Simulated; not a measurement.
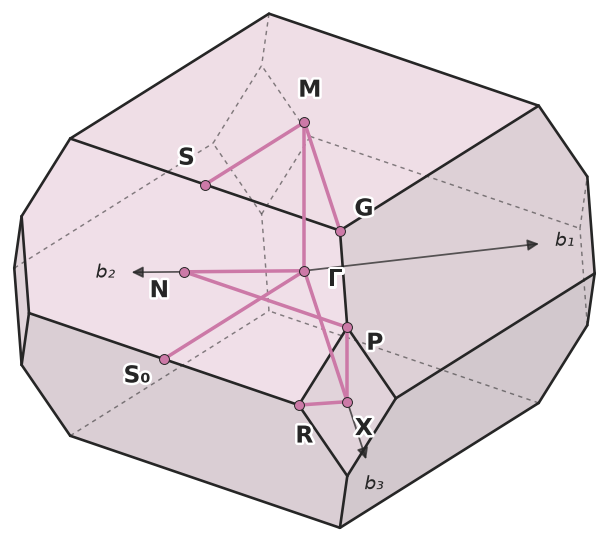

Crystal: HgBr, the geometry relaxed at fixed volume with DFT r2SCAN, scalar-relativistic, plane waves, PAW. The first Brillouin zone and its special points. Geometry calculated from the standardised cell; symmetry tolerance 0.002 Å.

Space group I4/mmm (No. 139); a = 4.668 Å, b = 4.668 Å, c = 11.263 Å, α = 90.00°, β = 90.00°, γ = 90.00°.

Labels and path follow the convention of Hinuma et al. (2017), as computed by seekpath; the arrows show the directions of the reciprocal primitive vectors b₁, b₂, b₃, in which coordinates are given; lengths include the factor 2π.

List the special points with their coordinates and distances from Γ.

| point | k₁ | k₂ | k₃ | length of k (1/Å) |
| --- | --- | --- | --- | --- |
| Γ | 0 | 0 | 0 | 0.000 |
| M | 1/2 | 1/2 | −1/2 | 0.558 |
| X | 0 | 0 | 1/2 | 0.952 |
| P | 1/4 | 1/4 | 1/4 | 0.992 |
| N | 0 | 1/2 | 0 | 0.729 |
| S₀ | −0.293 | 0.293 | 0.293 | 0.789 |
| S | 0.293 | 0.707 | −0.293 | 0.789 |
| R | −0.086 | 0.086 | 1/2 | 0.966 |
| G | 1/2 | 1/2 | −0.086 | 0.966 |

What is the zone's volume?

(2π)³ over the primitive cell's volume of 122.71 Å³: 2.02 Å⁻³.

Time and hardware: the r2SCAN fixed-volume relaxation behind this (4 atoms in its input) needed 70 s (wall time) on one thread of Intel Xeon 6975P-C (Granite Rapids). Launch command: `dft run input.yaml --threads 1 --pin off --max-ram 2560MiB --backend cpu --events-out ev --progress --plain --runs-dir out`. The host was shared with other jobs. The program was a development build.
